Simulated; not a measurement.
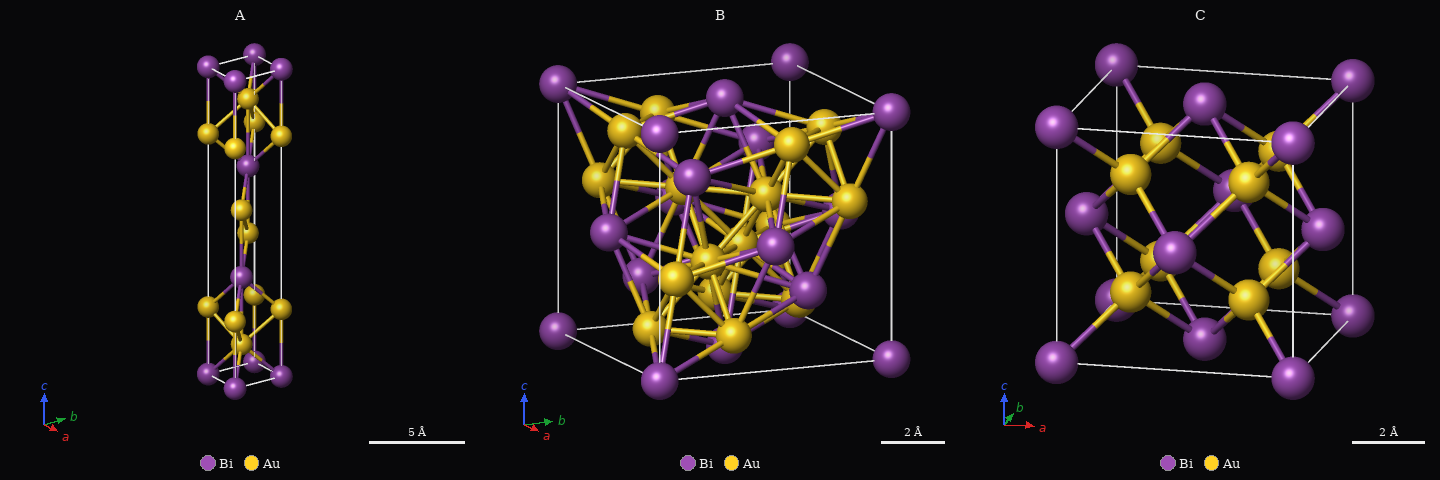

Three structures of BiAu$_{2}$, each relaxed to rest (conventional cells in solid outline, small ones repeated, each panel with its own scale). Method: DFT PBE, scalar-relativistic, plane waves, PAW, without spin polarisation.

> What are the structures shown?

A: 9 atoms a cell on a rhombohedral (trigonal R) lattice, R-3m; B: cubic Laves phase (C15, MgCu₂ type), Fd-3m; C: fluorite (CaF₂ type), Fm-3m.

> Rank them by energy, lowest first.

B, then A (+114 meV/atom) and C (+169 meV/atom), energies at zero smearing.

> Collect the results in a table.

| panel | structure | E − E(lowest) (meV/atom) | volume (Å³/atom) | gap (eV) |
| --- | --- | --- | --- | --- |
| B | Fd-3m | 0 | 22.0 | metal |
| A | R-3m | 114 | 24.5 | metal |
| C | Fm-3m | 169 | 26.0 | metal |

Some of these may be structure types tried for this composition rather than known phases, and the most stable form need not be among them. Gaps are taken on the k-mesh or band path of each run.

Timing: 3 timed runs behind this (PBE cell relaxation; inputs of 3 to 6 atoms) took 14 s to 2.8 min of wall time each, on one thread of various Arm Neoverse and Intel Xeon processors. The hosts were shared with other jobs. The program was a development build.
